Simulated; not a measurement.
Take the following structure.

```cif
data_structure
_symmetry_space_group_name_H-M 'P 1'
_symmetry_Int_Tables_number 1
_cell_length_a 2.7693
_cell_length_b 4.8591
_cell_length_c 4.8591
_cell_angle_alpha 110.609
_cell_angle_beta 89.966
_cell_angle_gamma 89.966
_cell_volume 61.20
loop_
_atom_site_label
_atom_site_type_symbol
_atom_site_fract_x
_atom_site_fract_y
_atom_site_fract_z
_atom_site_occupancy
Ti1 Ti 0.00000 0.00000 0.00000 1
Ti2 Ti 0.00000 0.50000 0.50000 1
Al1 Al 0.50000 0.00000 0.50000 1
Al2 Al 0.50000 0.50000 0.00000 1
```

> Work out the structure from the coordinates.

It has the composition TiAl. Within 0.01 Å the space group is P4/mmm (No. 123), primitive tetragonal: CuAu (L1₀) type. The cell has 4 atoms, namely 2 Ti, 2 Al. Around each Ti lie eight Al and four Ti in a cuboctahedral arrangement (2.80 Å to Al, 2.77 Å to Ti). Each Al has eight Ti and four Al in a cuboctahedral arrangement (2.80 Å to Ti, 2.77 Å to Al). The bonds build a three-dimensional framework.

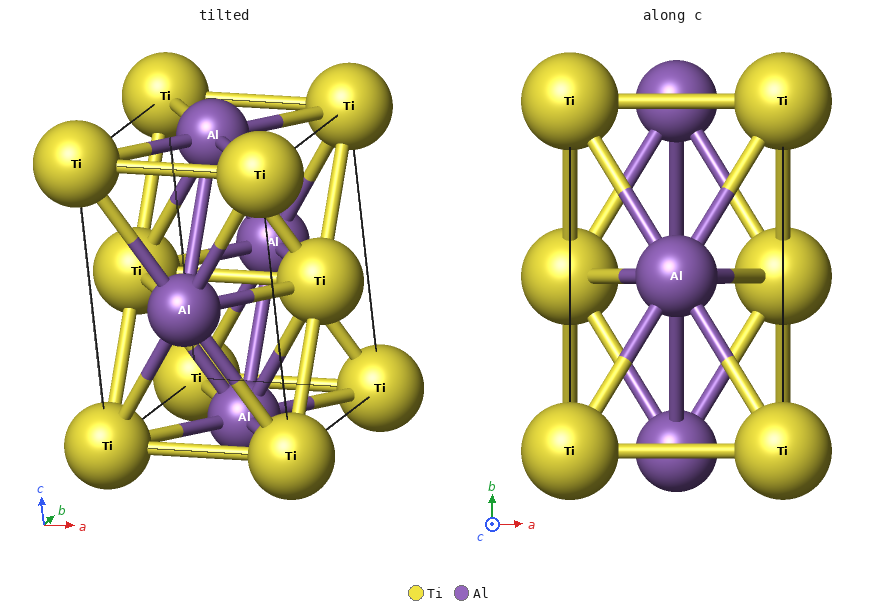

Crystal structure, ball-and-stick style, seen slightly off an axis and along the c axis. The unit cell is drawn as a box.

The cell started as a structure as deposited in the Crystallography Open Database. The picture shows the end point of a geometry optimisation with DFT LDA, scalar-relativistic, plane waves, PAW.

Run time: the LDA cell relaxation behind this (4 atoms in its input) needed 2.4 min of wall time on one thread of Intel Xeon 6975P-C (Granite Rapids), with a peak memory of 0.76 GiB. Launch command: `dft run input.yaml --threads 1 --pin off --max-ram 2560MiB --backend cpu --events-out ev --progress --plain --runs-dir out`. The host was shared with other jobs. The program was a development build.
